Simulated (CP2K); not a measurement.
## Sn$_{2}$Ir: 6 runs along one coordinate

System: Sn$_{2}$Ir (Fm-3m, 3 atoms in the cell).
Method: Kohn-Sham DFT of a periodic cell, LDA, GTH-PADE with UZH-TZVP basis, no spin polarisation (CP2K 2026.2).

The 6 runs differ only in the geometry, by an even scaling of the cell at fixed fractional positions. The structure derives from an entry of the Crystallography Open Database.

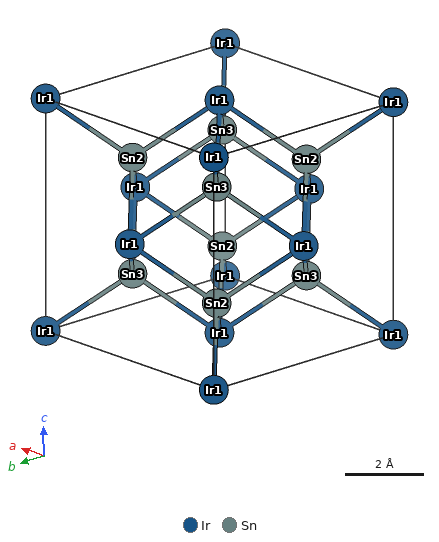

Figure 1. The structure of run 4 (ball-and-stick view of the cell 4 times as large as that of the calculation, set on its symmetry axes, seen at an oblique angle; atoms are numbered from 1 in the order of the input). An atom can appear more than once, as a periodic image.

## Input of run 4
```
&GLOBAL
  PROJECT sn2ir_eos
  RUN_TYPE ENERGY_FORCE
  PRINT_LEVEL LOW
&END GLOBAL
&FORCE_EVAL
  METHOD QS
  STRESS_TENSOR ANALYTICAL
  &DFT
    BASIS_SET_FILE_NAME BASIS_MOLOPT_UZH
    POTENTIAL_FILE_NAME GTH_POTENTIALS
    WFN_RESTART_FILE_NAME previous-RESTART.kp
    &MGRID
      CUTOFF 450
      REL_CUTOFF 60
      NGRIDS 4
    &END MGRID
    &QS
      METHOD GPW
      EPS_DEFAULT 1.0E-10
    &END QS
    &KPOINTS
      SCHEME MONKHORST-PACK 7 7 7
      GAMMA_CENTERED T
      SYMMETRY T
      SYMMETRY_BACKEND SPGLIB
    &END KPOINTS
    &SCF
      SCF_GUESS RESTART
      EPS_SCF 1.0E-6
      MAX_SCF 100
      ADDED_MOS 15
      CHOLESKY OFF
      EPS_EIGVAL 1.0E-7
      &DIAGONALIZATION ON
        ALGORITHM STANDARD
      &END DIAGONALIZATION
      &MIXING ON
        METHOD BROYDEN_MIXING
        ALPHA 0.4
        BETA 1.5
        NBUFFER 8
      &END MIXING
      &SMEAR ON
        METHOD FERMI_DIRAC
        ELECTRONIC_TEMPERATURE [K] 1160.452
      &END SMEAR
    &END SCF
    &XC
      &XC_FUNCTIONAL
        &LDA_X
        &END LDA_X
        &LDA_C_PW
        &END LDA_C_PW
      &END XC_FUNCTIONAL
    &END XC
    &PRINT
      &KPOINTS ON
      &END KPOINTS
      &MULLIKEN ON
      &END MULLIKEN
      &MO ON
        ENERGIES T
        OCCUPATION_NUMBERS T
        &EACH
          QS_SCF 0
        &END EACH
        ADD_LAST NUMERIC
      &END MO
    &END PRINT
  &END DFT
  &SUBSYS
    &CELL
      ABC 4.5113233977 4.5113233976 4.5113233976
      ALPHA_BETA_GAMMA 60.0000000000 60.0000000000 59.9999999999
      PERIODIC XYZ
    &END CELL
    &COORD
      Ir  0.0000000000 0.0000000000 0.0000000000
      Sn  6.7669850965 3.9069206670 2.7626100972
      Sn  2.2556616988 1.3023068890 0.9208700324
    &END COORD
    &KIND Ir
      BASIS_SET TZVP-MOLOPT-PBE-GTH-q17
      POTENTIAL GTH-PADE-q17
    &END KIND
    &KIND Sn
      BASIS_SET TZVP-MOLOPT-PBE-GTH-q4
      POTENTIAL GTH-PADE-q4
    &END KIND
    &PRINT
      &ATOMIC_COORDINATES ON
      &END ATOMIC_COORDINATES
      &CELL ON
      &END CELL
    &END PRINT
  &END SUBSYS
  &PRINT
    &FORCES ON
    &END FORCES
    &STRESS_TENSOR ON
    &END STRESS_TENSOR
  &END PRINT
&END FORCE_EVAL
```

Command:
```bash
OMP_NUM_THREADS=1 cp2k.psmp -i sn2ir_eos.inp -o sn2ir_eos.out
```

Run 2 has the same physical settings and fractional positions; its lattice vectors (Å) are:
```
   4.421073    0.000000    0.000000
   2.210536    3.828761    0.000000
   2.210536    1.276254    3.609791
```

## Results, with one run withheld

```csv
run,volume per atom (Å³),"free energy per atom, from the lowest run given (meV)",pressure (GPa)
1,19.944,14.09,6.08
2,20.368,?,?
3,20.792,0.00,−0.47
4,21.641,16.31,−5.47
5,22.065,33.60,−7.54
6,22.490,56.03,−9.37
```

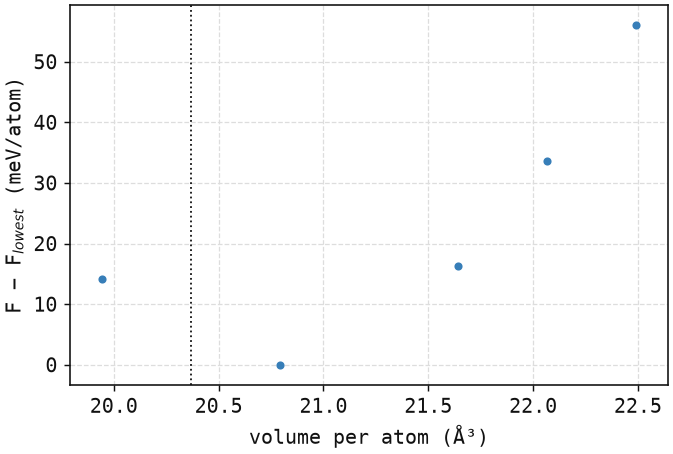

Figure 2. Free energy per atom of the runs given; the dotted line marks run 2.

Estimate the energy of run 2 from the others.

A cubic polynomial in V^(−2/3) (the Birch–Murnaghan form), fitted to the 5 runs given, misses them by under 0.01 meV per atom. With x = V^(−2/3) − 0.12992 Å⁻², it reads F = 7.8728 − 6047.5 x + 1.131e+06 x² + 6.1653e+06 x³ (meV per atom). At run 2 it gives 2.74 meV per atom, and the run itself gives 2.72. The slope of the fit gives a pressure −dF/dV of 2.59 GPa there, and the run prints 2.59 GPa. The fit has its minimum at 20.725 Å³ per atom, where V d²F/dV² gives 142 GPa: the bulk modulus at this level, since symmetry fixes the shape and the positions.

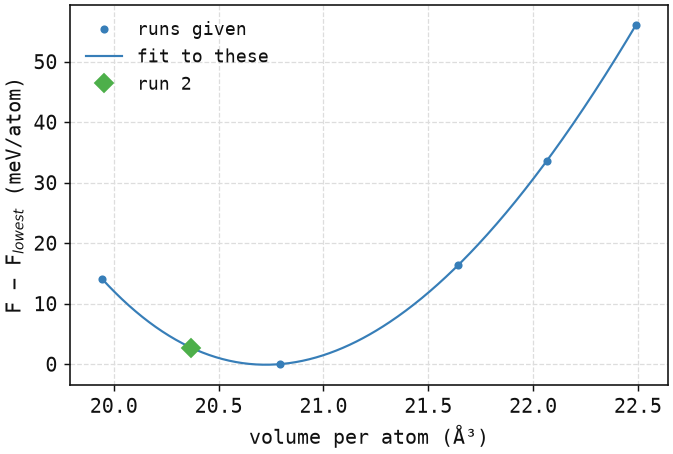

Figure 3. The fit and the withheld run.

## Some lines of the output (run 2)
```
[...]
 CELL| Volume [angstrom^3]:                                            61.103762
 CELL_REF| Volume [angstrom^3]:                                        61.103762
                        Smear method:                                FERMI_DIRAC
  Step     Update method      Time    Convergence         Total energy    Change
  Fermi energy:                                                 0.31044803947283
  Total energy:                                              -112.68445663818274
  Total energy (extrapolated to T->0):                       -112.68377116549954
 MO| E(Fermi):            0.310448 a.u.          8.447721 eV
```

Notes: Spin–orbit coupling is left out, which matters for Ir.

Time and hardware: 6 timed runs behind this (LDA single point; inputs of 3 atoms) took 42 to 56 s of wall time each (median 44 s), on one thread of Arm Neoverse V2. The hosts were shared with other jobs.
